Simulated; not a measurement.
# Ba$_{8}$Ti$_{8}$HO$_{23}$: geometry relaxation (part 4 of 4)

Ba$_{8}$Ti$_{8}$HO$_{23}$ (defect cell, 40 atoms in the cell); DFT PBE, scalar-relativistic, plane waves, PAW, spin-polarised; cutoff 420 eV, 2×2×2 k-mesh, Gaussian smearing of 0.01 eV, collinear spins. The structure derives from an entry of the Crystallography Open Database.

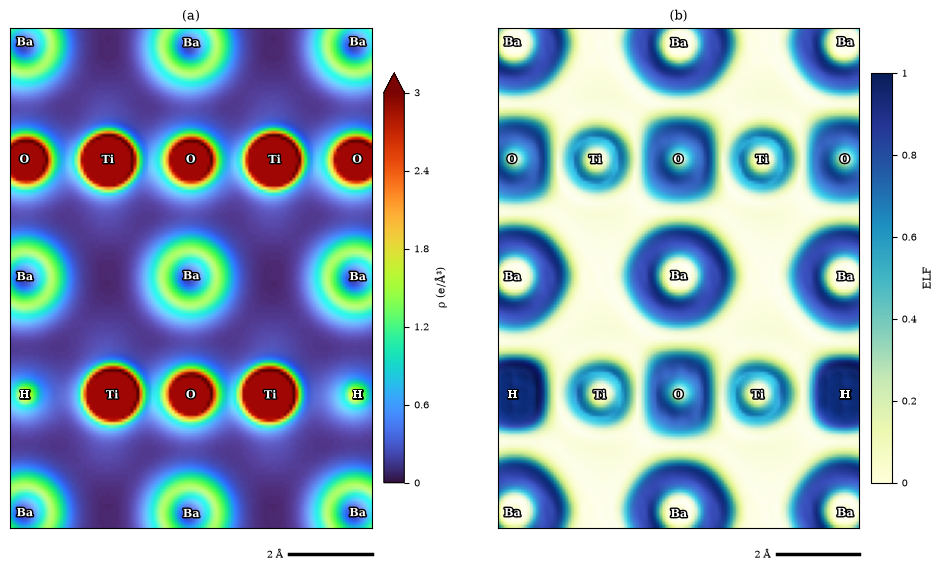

**Figure 1.** (a) valence electron density; (b) electron localisation function on the (011̄) plane of the calculation cell. The section cuts through Ba, Ti, H and O sites. Ti–O (1.91 Å): ρ is about 0.77 e/Å³ halfway; the ELF is about 0.25 at the midpoint. Ti–H (2.11 Å): ρ at the midpoint is about 0.3 e/Å³, with its minimum of 0.26 e/Å³ about 1.2 Å from Ti; the ELF climbs to about 1 towards the hydrogen, as it does in any bond to H. Ba–H (2.85 Å): ρ is about 0.16 e/Å³ halfway, with its minimum of 0.1 e/Å³ about 1.7 Å from Ba; the ELF climbs to about 1 towards the hydrogen. Ti–O (2.01 Å): the density is about 0.62 e/Å³ at the midpoint; the ELF is about 0.20 at the midpoint. Away from the nuclei the density in this plane falls to 0.03 e/Å³ at its lowest. The strong features right at Ba and Ti lie inside the PAW spheres (semicore, d or f shells) and say nothing about bonding. In a PAW calculation such maps are meaningful between the atoms, not at the nuclei.

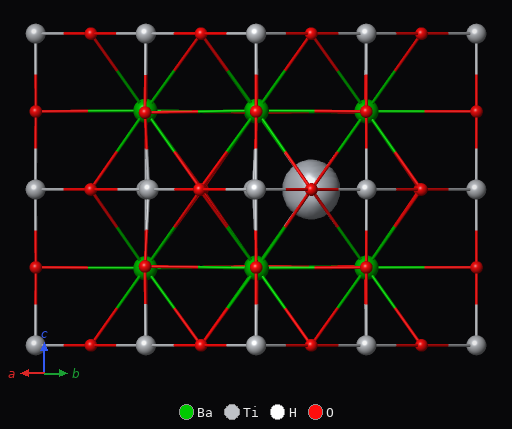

**Figure 2.** Isosurface of the electron localisation function at 0.9 (grey), seen along [110]. Core shells and regions of very low density are left out. Sticks mark near contacts. The outline is the calculation cell. Profiles from the grid: Ti–O (1.91 Å): the ELF is about 0.25 at the midpoint. Ti–H (2.11 Å): the ELF climbs to about 1 towards the hydrogen.

A run of the PBE relaxation behind this (40 atoms in its input) took 30 s of wall time on 8 threads of Arm Neoverse V2, with a peak memory of 1.3 GiB. The command was `dft run input.yaml --threads 8 --pin off --max-ram 22528MiB --backend cpu --events-out ev --progress --plain --runs-dir out`. The host was shared with other jobs. The program was a development build.
